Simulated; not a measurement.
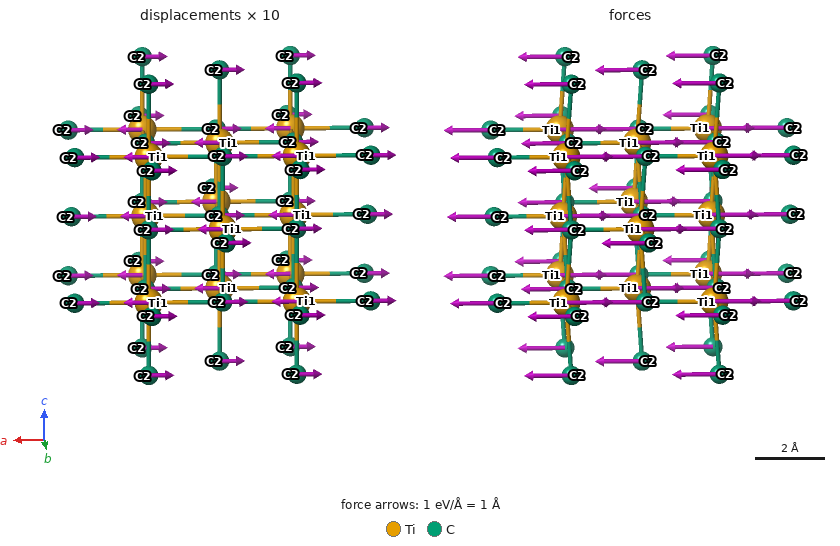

Left: solid TiC (set up in Fm-3m) in its unrelaxed database cell, with purple arrows for the displacements applied to it. Right: the displaced structure with the computed forces. The picture is a ball-and-stick view of the conventional cell (4 times the calculation's cell), seen from a free direction. Lengths and directions refer to the drawn axes.

Theory: DFT PBE, scalar-relativistic, plane waves, PAW. (plane-wave cutoff 420 eV; occupations gaussian; smearing width 0.1 eV; no spin polarisation) The k-mesh is chosen for each cell (16×16×16, 14×14×14).

**How do the forces relate to the distortion?**

Atoms are displaced by 0.08 Å: C2 0.08 Å along −a, Ti1 0.08 Å along +a. No relaxation follows. Energy change: +50.9 meV per atom. (The two runs use different k-meshes.) The pressure goes from 0.9 to 3.6 GPa. The principal stresses (compression positive) are 7.9 GPa along a and 1.4 GPa across it. The largest forces, 1.4 eV/Å, act on Ti1 and C2; on C2 it points along +a. The forces point straight back along the displacements (cosine −1.00). Some distances before and after: C–Ti 2.164 → 2.014 to 2.314 Å. The space group (tolerance 0.01 Å) goes from Fm-3m (No. 225) to I4mm (No. 107).

Of two timed runs behind this (PBE single point; inputs of 2 atoms), the shorter took 4.4 s of wall time and the longer 9 s, on one thread (processor not recorded). The program was a development build.
